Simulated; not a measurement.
Run report: WS$_{2}$, geometry relaxation (part 2 of 2)

Continued. System: WS$_{2}$ (slab, 9 atoms in the cell). Method: DFT PBEsol, scalar-relativistic, plane waves, PAW, no spin polarisation; cutoff 420 eV, 9×4×1 k-mesh, Gaussian smearing of 0.05 eV. The structure derives from an entry of the Crystallography Open Database. The input holds or restrains some coordinates. It belongs to a series of runs on one base structure; here: clean slab, lower half held.

Geometry of the input (Å; fractional positions):
```
3.1476  0.0000  0.0000
-1.5738  6.4349  0.0000
0.0000  0.0000  23.5180
S  0.1415  0.2829  0.3614
S  0.9004  0.8009  0.3802
W  0.5309  0.0618  0.4091
S  0.6714  0.3427  0.4762
S  0.4303  0.8607  0.4950
W  0.0608  0.1216  0.5238
S  0.2013  0.4025  0.5909
S  0.9602  0.9205  0.6097
W  0.5907  0.1814  0.6386
```

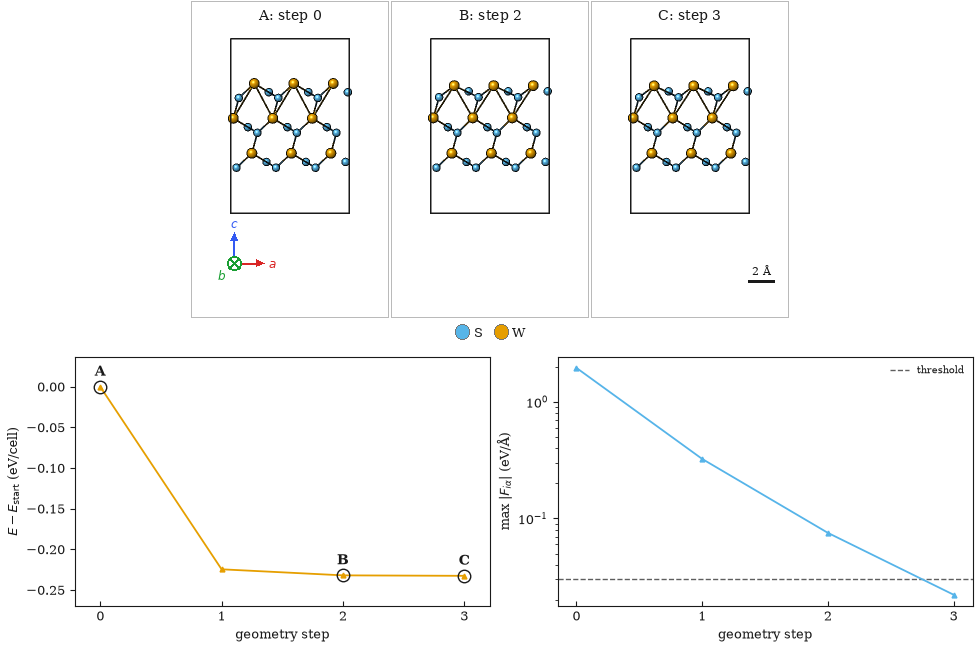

Frames of the restrained relaxation (ball-and-stick view of the 3 × 1 repeat of the cell, with the vacuum cut short, along the b axis) above the curves, on which the letters mark them (the first geometry is step 0 here and step 1 in the log).

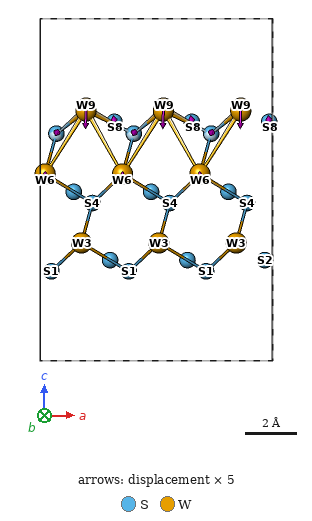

Start (faint) and end (solid) with the displacements as pink arrows, magnified 5 times (ball-and-stick view of the 3 × 1 repeat of the cell, with the vacuum cut short, along the b axis). W9 moves most: 0.18 Å. Largest moves by element: W 0.18 Å, S 0.08 Å. The cell stays as it was. Distances before and after: W6–W9 3.148 → 2.965 Å, W6–S7 2.399 → 2.461 Å, S7–W9 2.399 → 2.360 Å, S4–W6 2.399 → 2.411 Å. Among the angles that change: S7–W9–S8 135.5° → 147.1°, W6–W9–S7 90.0° → 96.6°, W6–S8–W9 82.0° → 75.9°. Over 3 geometry steps the energy falls by 0.232 eV per cell of the calculation. The largest force component left free by the constraints goes from 2 to 0.022 eV/Å. (Atoms are counted from 1 in the order of the input.)

```
WARN: The output density's exchange-correlation potential varies sharply where the density is thin. Do not read a vacuum level from v_tot or v_xc, or from such a field of the output density. On a cell that repeats whose density bears no net charge and no dipole along the vacuum's axis use v_es (v_loc + v_h of the components); under efield.dipole_correction with no amplitude use v_es + v_field, which holds any external_charges[].barrier, or the levels of the report's work_function block, which leave it out; under a non-zero efield.amplitude the vacuum is tilted and has no level; on a cell that repeats and bears such a dipole with no correction it is tilted too, and efield.dipole_correction with no amplitude gives each side of its ramp a level where efield: is served; in a cell that repeats whose density bears a net charge (total_charge, or a fill off its count) it is curved and has none; of a slab under crystal.periodic whose density bears no net charge use v_es, which has a level on each side, short of where the two are joined; of another it falls or rises all the way out and has none; of a slab beside external_charges read slab_vacuum_level instead, which it has where they leave it neutral. The grid or the basis barely resolves most such structure, and the values can differ between equally converged runs; as a rule a tighter scf.convergence.dr2_threshold does not remove it. Where the density itself ripples (under the LDA too) a higher basis.ecutwfc lessens it. The files hold the spikes' plane waves up to the density's cutoff. Files: v_tot_of_output_density and the like, and their columns of v_z.tsv (output.write_potential); v_xc_of_output_density and the like, and their columns of v_comp_z.tsv (output.write_potential_components). Measured: with its Gaussian average of σ = 0.25 Å subtracted twice, the exchange-correlation potential is over 0.1 eV at 10 of the grid points where the equally averaged density (valence and model cores) is under 1e-3 e/Å³, and 0.106 eV at the most among them, at an averaged density of 7.1e-4 e/Å³. The input density's (outcome.potential() and, of a run that writes arrays, v_tot and v_xc) is over 0.1 eV, so measured, at 17 points of its own thin density, 0.113 eV at the most. See output.write_potential in the manual, Limitations
SCF converged after 8 iterations
Free energy (F): -36082.044017 eV
Harris-Foulkes:  -36082.044017 eV  (|F-HF|=1.65e-8)
Internal energy: -36082.036503 eV  (E = F + TS)
E sigma→0 (E₀):  -36082.040260 eV
Entropy (-TS):   -0.007514 eV (-0.835 meV/atom)
Fermi energy:    0.270947 eV
Dipole field:    D = 0.082287 V/Å  (p = 0.216617 e·Å, saw-weighted, corrected)
Work function:   Φ+ = 4.3553 eV   Φ− = 6.2905 eV
Levels:          The Fermi level and band energies are counted from a zero that moves with the ramp; work functions are not
--- Per-component energies (eV) ---
  E_band       = -1415.301605
  E_kinetic    = 1988.837496
  E_local      = -52806.891739  (includes V_loc(G=0)·N_el)
  E_nonlocal   = 183.077794
  E_hartree    = 25433.723818
  E_xc         = -1368.501782
  E_vxc        = -1234.870659  (∫ρ·V_xc dr)
  E_paw        = -28813.501981  (= ΣΔE_a)
  E_vpaw       = -412.114944  (= ΣTr[D̂ρ^β])
  E_aug_tail   = -0.000189  (compensation charges beyond the density's cutoff)
  E_efield     = 0.008912  (sawtooth field / dipole correction)
  E_vefield    = -0.793162  (∫n·V_field dr)
  E_ewald      = 19300.174094
  E_core_change = 1.037072  (= ΣΔE_core)
  E_smearing   = -0.007514  (= −TS)
  E_closure    = 0.000000  (closes the sum)
  Σ components = -36082.044017   (vs F -36082.044017, Δ=0.00e0)
--- Forces (eV/Å), atoms counted from 1 ---
  atom   1  S      0.00087974    -0.70773788     0.15859934
  atom   2  S     -0.00377572     0.65399732    -0.10224675
  atom   3  W      0.00239861    -0.01709558    -0.34397568
  atom   4  S      0.00008633    -0.19657348     0.13910356
  atom   5  S      0.00009440     0.26403890     0.12464789
  atom   6  W      0.00020028     0.00214239     0.01555505
  atom   7  S     -0.00025268    -0.01608373     0.01082560
  atom   8  S     -0.00020105     0.01874014     0.01951862
  atom   9  W      0.00057030    -0.00137430    -0.02214494
  max |Σ_I F_I| component: 1.17e-4 eV/Å
--- Band table (eV; the first three rows and the last of 19) ---
  k-point 0: bands = ["-74.2364", "-74.1144", "-73.8681", "-38.6353", "-38.6081", "-38.3917", "-38.3558", "-38.3510", "-38.2527", "-38.2011", "-38.1058", "-37.8923", "-14.8201", "-13.8379", "-13.2541", "-12.7676", "-12.3738", "-11.3371", "-6.8576", "-6.1893", "-5.5092", "-4.9514", "-4.8745", "-3.8400", "-3.7421", "-3.5376", "-2.7988", "-2.7187", "-2.7045", "-1.9032", "-1.7993", "-1.7320", "-1.6611", "-1.2959", "-0.9667", "-0.7571", "-0.5973", "-0.4785", "0.0019", "0.1998", "0.5577", "1.6952", "2.3203", "2.4354", "2.9047", "3.0581", "3.3238", "3.4090"]
  k-point 1: bands = ["-74.2364", "-74.1144", "-73.8681", "-38.6353", "-38.6081", "-38.3917", "-38.3559", "-38.3510", "-38.2527", "-38.2011", "-38.1059", "-37.8923", "-14.7475", "-13.7813", "-13.3835", "-12.8448", "-12.3245", "-11.4299", "-6.5492", "-6.0870", "-5.3428", "-5.0349", "-4.7081", "-3.8211", "-3.7336", "-3.7192", "-2.7533", "-2.7275", "-2.6873", "-2.4973", "-2.2019", "-1.7703", "-1.6477", "-1.2777", "-1.2064", "-0.6038", "-0.5169", "-0.2605", "0.0857", "0.1660", "0.4550", "1.6303", "2.4469", "2.6295", "2.8634", "2.9327", "3.2696", "3.5063"]
  k-point 2: bands = ["-74.2364", "-74.1144", "-73.8681", "-38.6353", "-38.6081", "-38.3917", "-38.3559", "-38.3510", "-38.2527", "-38.2011", "-38.1059", "-37.8923", "-14.6608", "-13.7178", "-13.5200", "-12.9348", "-12.2623", "-11.5324", "-6.2096", "-5.9220", "-5.2045", "-5.0158", "-4.5710", "-4.1110", "-3.7120", "-3.6952", "-3.0176", "-2.7355", "-2.7169", "-2.6710", "-2.4235", "-1.8091", "-1.6420", "-1.6344", "-1.1738", "-0.5552", "-0.4282", "-0.1019", "0.0638", "0.2548", "0.3301", "1.5711", "2.6111", "2.7372", "2.8280", "2.8308", "3.2199", "3.5467"]
  k-point 18: bands = ["-74.2256", "-74.1057", "-73.8589", "-38.6948", "-38.6030", "-38.5665", "-38.4072", "-38.3662", "-38.3246", "-38.2053", "-38.1292", "-38.0744", "-13.1179", "-13.0837", "-12.7355", "-12.4391", "-11.2471", "-11.1312", "-6.6054", "-6.2487", "-5.5938", "-5.0437", "-4.9872", "-4.9529", "-4.4690", "-4.1697", "-3.8640", "-3.5482", "-3.4552", "-3.0306", "-2.6713", "-2.4544", "-2.3590", "-1.9889", "-1.6003", "-1.2262", "-0.2562", "0.3009", "0.3527", "0.4735", "0.9330", "1.7092", "2.4488", "2.9429", "3.0515", "3.3944", "3.5981", "4.1314"]
--- Relaxed structure (4 steps of the walk, 4 accepted, 0 SCFs on fresh bases) ---
  F+E_penalty+E_count = -36082.04401670 eV   max|allowed force component| = 2.214e-2 eV/Å
  atoms:
    - { symbol: S, position: [0.14145359000000007, 0.28290718, 0.3614257270000001] }
    - { symbol: S, position: [0.9004252593500001, 0.8008505187000001, 0.38023887180000004] }
    - { symbol: W, position: [0.53089482365, 0.06178964730000001, 0.40908207690000004] }
    - { symbol: S, position: [0.6713612265000001, 0.34272245300000004, 0.47617182510000006] }
    - { symbol: S, position: [0.43033289590000007, 0.8606657918000001, 0.4949849698000001] }
    - { symbol: W, position: [0.06106480945400828, 0.12223077037528747, 0.5250648535168941] }
    - { symbol: S, position: [0.20667579288849725, 0.4135705098997846, 0.592835242780563] }
    - { symbol: S, position: [0.956438381396506, 0.9131055187850224, 0.6126165568415116] }
    - { symbol: W, position: [0.5890163075495355, 0.1782317724075618, 0.6308122821493182] }
```

Trajectory as extended XYZ (Å, eV, eV/Å), 4 frames, from step=1 to step=4
```
9
Lattice="3.1476 0.0000 0.0000 -1.5738 6.4349 0.0000 0.0000 0.0000 23.5180" Properties=species:S:1:pos:R:3:forces:R:3 step=1 energy=-36081.81152
S     0.0000    1.8205    8.5000   -0.0028  -0.6880   0.1517
S     1.5738    5.1534    8.9424   -0.0014   0.6794  -0.1362
W     1.5738    0.3976    9.6208    0.0043  -0.0315  -0.1301
S     1.5738    2.2054   11.1986   -0.0002  -0.0466  -0.0066
S     0.0000    5.5383   11.6410    0.0050   0.0854   0.0261
W     0.0000    0.7825   12.3194   -0.0050  -0.0487  -0.0972
S     0.0000    2.5903   13.8972    0.0007  -0.0938   1.1265
S     1.5738    5.9232   14.3396   -0.0002   0.4076   1.0269
W     1.5738    1.1674   15.0180   -0.0004  -0.2635  -1.9615
9
Lattice="3.1476 0.0000 0.0000 -1.5738 6.4349 0.0000 0.0000 0.0000 23.5180" Properties=species:S:1:pos:R:3:forces:R:3 step=2 energy=-36082.03598
S     0.0000    1.8205    8.5000    0.0006  -0.7033   0.1558
S     1.5738    5.1534    8.9424   -0.0037   0.6521  -0.1064
W     1.5738    0.3976    9.6208    0.0027  -0.0171  -0.3310
S     1.5738    2.2054   11.1986   -0.0004  -0.1997   0.1102
S     0.0000    5.5383   11.6410   -0.0003   0.2430   0.0835
W    -0.0002    0.7858   12.3486    0.0023  -0.0179  -0.2726
S     0.0000    2.6389   13.9300   -0.0012   0.3243   0.0212
S     1.5737    5.8870   14.3836   -0.0005  -0.3097   0.1386
W     1.5738    1.1412   14.8252    0.0005   0.0289   0.2010
9
Lattice="3.1476 0.0000 0.0000 -1.5738 6.4349 0.0000 0.0000 0.0000 23.5180" Properties=species:S:1:pos:R:3:forces:R:3 step=3 energy=-36082.04344
S     0.0000    1.8205    8.5000    0.0008  -0.7070   0.1626
S     1.5738    5.1534    8.9424   -0.0038   0.6552  -0.0986
W     1.5738    0.3976    9.6208    0.0024  -0.0139  -0.3200
S     1.5738    2.2054   11.1986   -0.0001  -0.2256   0.1989
S     0.0000    5.5383   11.6410    0.0001   0.3037   0.1674
W    -0.0002    0.7874   12.3557    0.0004  -0.0075  -0.0752
S    -0.0003    2.6567   13.9535   -0.0006   0.0236  -0.0088
S     1.5734    5.8794   14.4138   -0.0003  -0.0234   0.0172
W     1.5734    1.1465   14.8495    0.0010  -0.0050  -0.0436
9
Lattice="3.1476 0.0000 0.0000 -1.5738 6.4349 0.0000 0.0000 0.0000 23.5180" Properties=species:S:1:pos:R:3:forces:R:3 step=4 energy=-36082.04402
S     0.0000    1.8205    8.5000    0.0009  -0.7077   0.1586
S     1.5738    5.1534    8.9424   -0.0038   0.6540  -0.1022
W     1.5738    0.3976    9.6208    0.0024  -0.0171  -0.3440
S     1.5738    2.2054   11.1986    0.0001  -0.1966   0.1391
S     0.0000    5.5383   11.6410    0.0001   0.2640   0.1246
W    -0.0002    0.7865   12.3485    0.0002   0.0021   0.0156
S    -0.0003    2.6613   13.9423   -0.0003  -0.0161   0.0108
S     1.5734    5.8758   14.4075   -0.0002   0.0187   0.0195
W     1.5735    1.1469   14.8354    0.0006  -0.0014  -0.0221
```

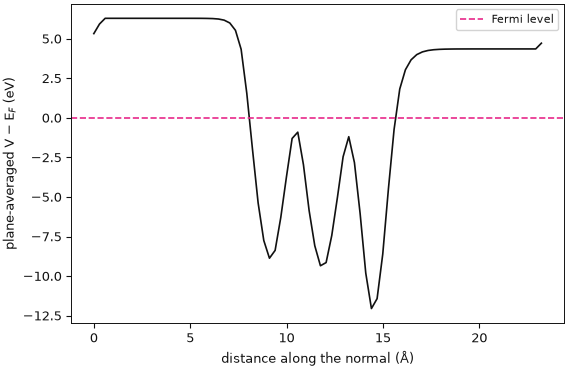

Plane average of the electrostatic potential energy of an electron across the cell, from the Fermi level. The vacuum level lies 4.36 eV above the Fermi level on the upper side and 6.29 eV on the lower.

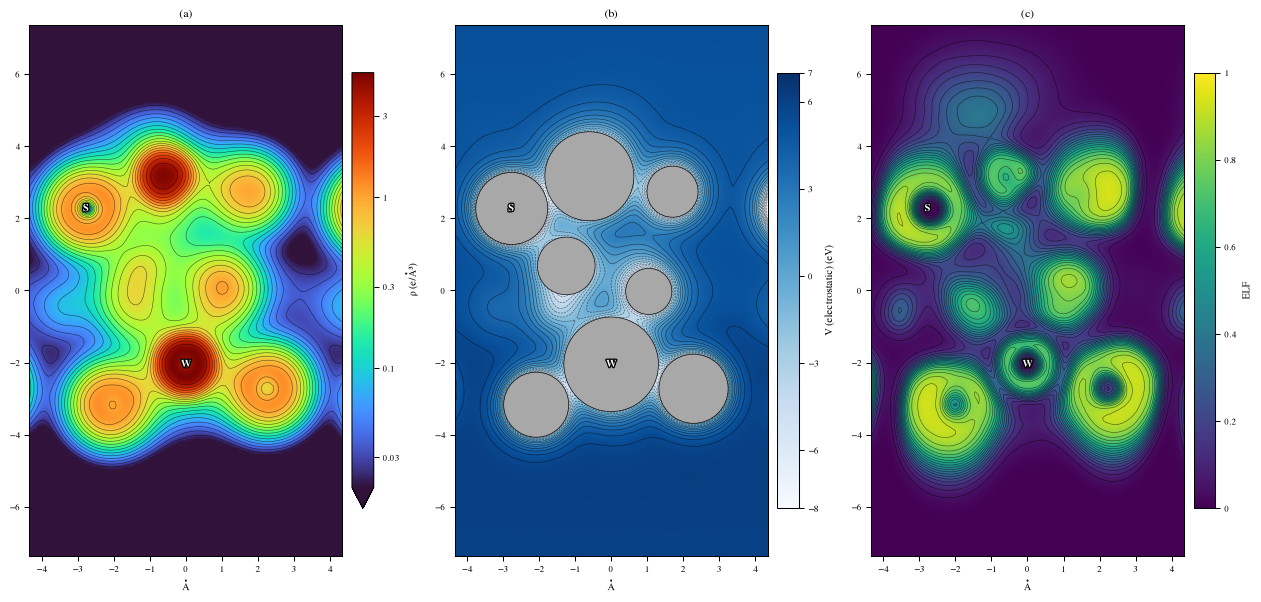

(a) valence electron density; (b) electrostatic potential (local pseudopotential plus Hartree) felt by an electron; (c) ELF on the (110) plane of the calculation cell, a cut from vacuum to vacuum. Grey discs, where drawn, cover atomic cores. The section cuts through W and S sites. The density dies away to nearly zero in the vacuum. The strong features right at W lie inside the PAW spheres (semicore, d or f shells) and say nothing about bonding. The fields are those of the smooth PAW valence density.

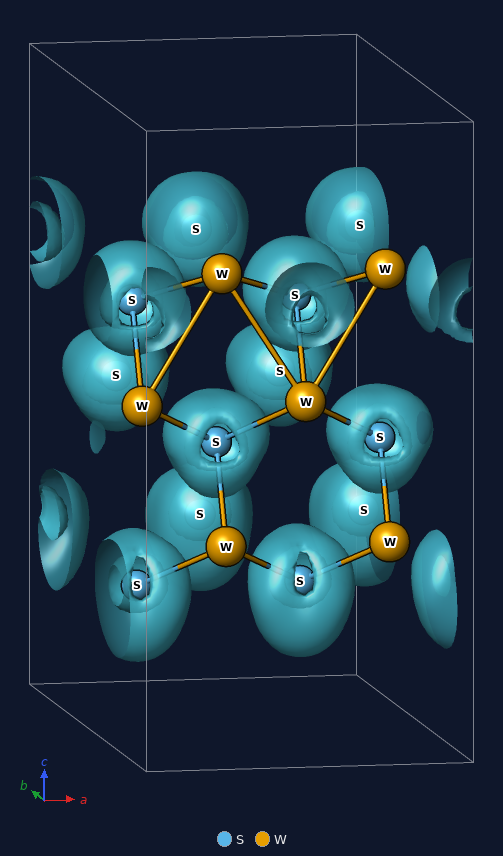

Isosurface of the electron localisation function at 0.75 (cyan), seen slightly off an axis. Only the valence region is drawn (cores and ρ < 0.01 e/Å³ removed). Sticks mark near contacts. Values along some short contacts: W–S (2.36 Å): the ELF is about 0.45 at the midpoint. W–W (2.97 Å): the ELF is about 0.40 at the midpoint; no shared electron pair.

Key numbers

- outcome: converged under the restraints of the input
- electrons treated: 78
- free energy: −36082.0440 eV
- work function, top face: 4.36 eV
- work function, bottom face: 6.29 eV
- Fermi energy: 0.271 eV
- gap on the k-point mesh: none (metallic)
- final volume: 476.35 Å³
- work function (upper face): 4.36 eV
- largest force (length of the vector) at the end, held atoms and coordinates included: 0.725 eV/Å
- wall time: 54 s (CPU time 1.8 min)
- peak memory: 0.85 GiB

Notes

Warnings of the run: the k-point mesh lowers the symmetry that the run can use; the exchange-correlation potential is rough where the density is thin. Spin–orbit coupling is left out, which matters for W.
